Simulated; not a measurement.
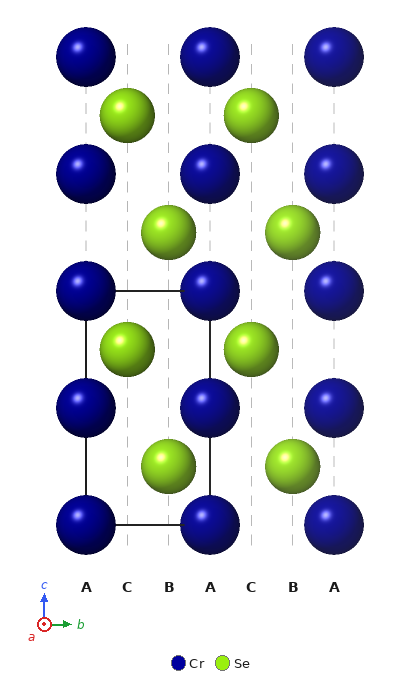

Projection along an edge of the hexagonal mesh, stacking direction c upwards. The dashed lines mark the three columns A (0, 0), B (1/3, 2/3) and C (2/3, 1/3). The sequence starts with the first layer at or above the cell's origin.

System CrSe (space group P6_3/mmc, No. 194); source of the atomic positions: a calculation's input that goes back to an entry of the Crystallography Open Database (an earlier step may have relaxed or displaced it).

### Read off the stacking sequence over one period.

Cr(A) – Se(B) – Cr(A) – Se(C) (four layers in 6.02 Å).

### How are the Se layers alone stacked?

Se layers alone: BC, the hexagonal close-packed type.

### Which positions between or in the Se layers do the other atoms fill?

Cr: two octahedral sites, counted in one hexagonal cell.

Timing: the PBE cell relaxation behind this (4 atoms in its input) was stopped at its time limit after 3.1 min of wall time on one thread (processor not recorded). The program was a development build.
